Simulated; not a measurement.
Cell and atoms:

```
CELL_PARAMETERS angstrom
3.77238 0.00000 0.00000
-1.88619 3.26698 0.00000
0.00000 0.00000 4.82747
ATOMIC_POSITIONS crystal
Pt 0.00000 0.00000 0.00000
Se 0.33333 0.66667 0.26539
Se 0.66667 0.33333 0.73461
```

> Before looking at a picture, describe the arrangement of atoms.

The material is PtSe$_{2}$. The symmetry is that of P-3m1 (No. 164), on a primitive hexagonal lattice. It adopts the structure known as cadmium iodide (CdI₂, 1T) type. The cell comprises 1 formula unit: 1 Pt, 2 Se. Pt is linked to six Se in a distorted octahedral arrangement at 2.53 Å. Se bonds to three Pt in a trigonal pyramidal arrangement at 2.53 Å. The bonds build PtSe2 layers parallel to (001).

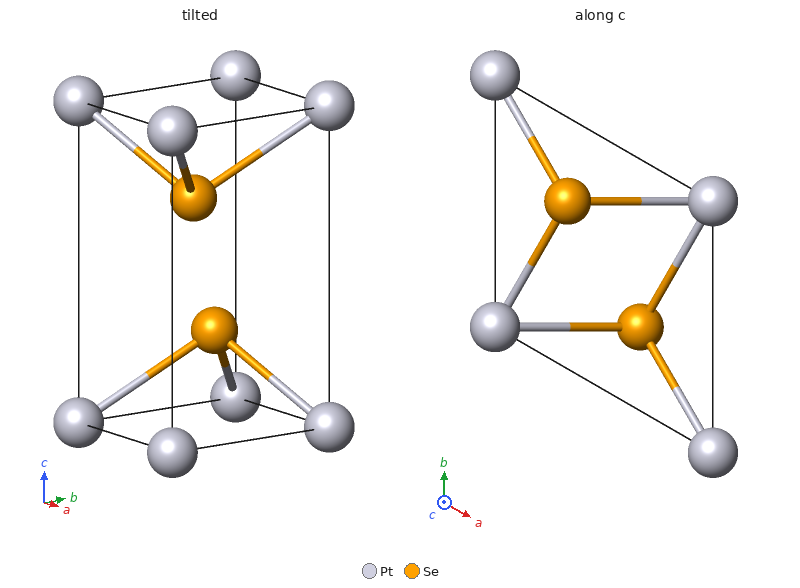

Ball-and-stick drawing of the structure, looking slightly off an axis and along the c axis. The wireframe shows the conventional unit cell. Colours: platinum light grey, selenium orange.

The structure was taken from a structure as deposited in the Crystallography Open Database. The final geometry of a relaxation with the program, DFT, PBE-D4, plane waves, PAW is shown.

The PBE-D4 relaxation behind this (3 atoms in its input) took 9.1 s of wall time on 2 threads (processor not recorded). The command was `dft run input.yaml --threads 2 --pin off --max-ram 2211MiB --backend cpu --events-out ev --progress --plain --runs-dir out`. The program was a development build.
